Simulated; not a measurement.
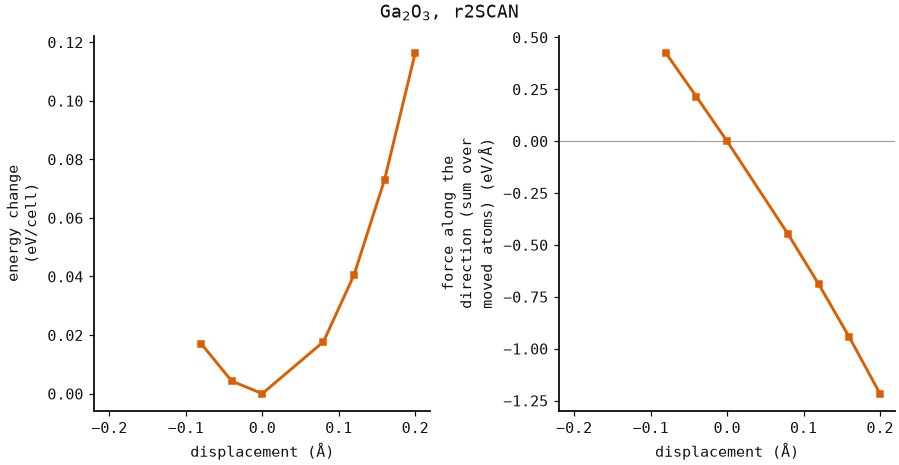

Plotted: energy change and force along the direction (sum over moved atoms) against displacement for Ga₂O₃, space group C2/m (No. 12).

Starting cell:
```yaml
crystal:
  lattice:
    - [6.12784, -1.51953, 0.00253]
    - [6.12784, 1.51953, 0.00253]
    - [-1.38839, 0.00000, 5.63998]
  atoms:
    - { symbol: Ga, position: [0.09052, 0.09052, 0.79479] }
    - { symbol: Ga, position: [0.90948, 0.90948, 0.20521] }
    - { symbol: Ga, position: [0.65873, 0.65873, 0.31448] }
    - { symbol: Ga, position: [0.34127, 0.34127, 0.68552] }
    - { symbol: O, position: [0.16421, 0.16421, 0.10916] }
    - { symbol: O, position: [0.83579, 0.83579, 0.89084] }
    - { symbol: O, position: [0.17334, 0.17334, 0.56352] }
    - { symbol: O, position: [0.82666, 0.82666, 0.43648] }
    - { symbol: O, position: [0.49629, 0.49629, 0.25624] }
    - { symbol: O, position: [0.50371, 0.50371, 0.74376] }
```

Method: one atom of a crystal moved along a line, all else fixed, by plane-wave density functional theory with PAW datasets, free energies less that of the undisturbed cell; scalar-relativistic. Level: r2SCAN, no spin polarisation.

- wave cutoff: 500 eV
- k mesh: 8×8×4
- occupations: Gaussian
- smearing width: 0.05 eV
- k shift: (0, 0, 0) (mesh steps)
- start: relaxed
- moved atom: 9
- direction: (−0.2084, 0, 0.978) (Cartesian unit vector)

The points at displacement −0.20 Å, −0.16 Å and −0.12 Å are left out of the plot. What values does the calculation give there?

```csv
displacement (Å),energy change (eV/cell),force along the direction (sum over moved atoms) (eV/Å)
-0.20,0.1062,1.07
-0.16,0.0679,0.85
-0.12,0.0383,0.64
```

Run times: 10 of the runs behind this (r2SCAN single point; inputs of 10 atoms) needed 20 to 58 s of wall time each (median 21 s), on 2 threads of Intel Xeon 6975P-C (Granite Rapids) or Intel Xeon at 2.5 GHz (Skylake/Cascade Lake). Launch command: `dft run input.yaml --threads 2 --pin off --max-ram 5120MiB --backend cpu --events-out ev --progress --plain --runs-dir out`. The hosts were shared with other jobs. The program was a development build.
